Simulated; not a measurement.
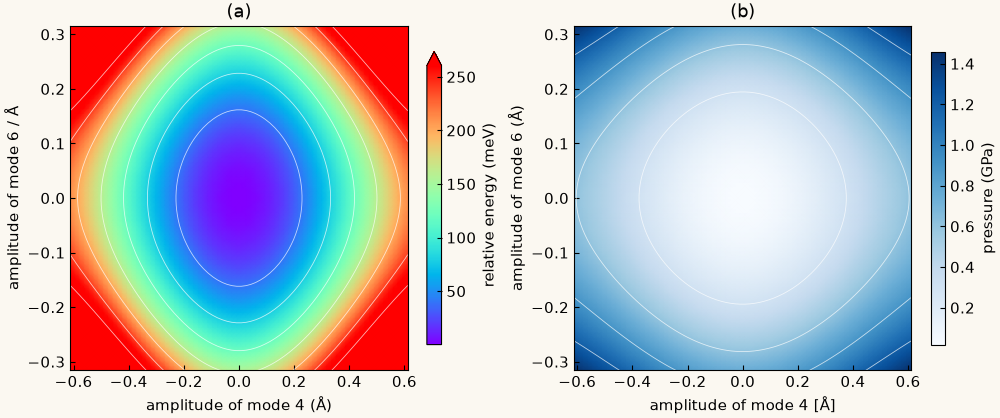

Na (I4/mmm, No. 139; 2 atoms in the cell). The energy is mapped over two normal modes frozen in (zone-centre modes of the 2-atom cell of this scan, which folds in the wave vector (1/2, 1/2, 1/2) of the primitive cell). Coordinates scanned: (1) amplitude of mode 4 (97 cm⁻¹), largest displacement; (2) amplitude of mode 6 (133 cm⁻¹), largest displacement. Nothing is relaxed (the cell and all other modes fixed). Grid: 7 × 7 points; 16 points were computed and 33 follow by symmetry. Points are written as (first, second). Energies: meV per cell, counted from the lowest grid point. Method: DFT PBEsol, scalar-relativistic, plane waves, PAW. Settings: cutoff 520 eV, k-mesh 12×12×10 in the order of the run's cell vectors, gaussian smearing 0.15 eV, no spin polarisation.

Panel (a) is the energy; panel (b) is the computed pressure, in GPa.

In the figure: a smooth colour map with a few white contour lines, one colour for all values above the top of the scale. Between grid points the surface is interpolated.

> How does the pressure vary over the map, and what is it at the lowest grid point?

It runs from 0.02 GPa at (0.000 Å, 0.000 Å) to 1.46 GPa at (−0.612 Å, −0.316 Å). At the lowest grid point, (0.000 Å, 0.000 Å), it is 0.02 GPa.

Run time: the run behind this (2 atoms in its input) took 5.3 min (wall time) on one thread of Arm Neoverse V1. The command was `dft run input.yaml --threads 1 --pin off --max-ram 2048MiB --backend cpu --events-out ev --progress --plain --runs-dir out`. The host was shared with other jobs. The program was a development build.
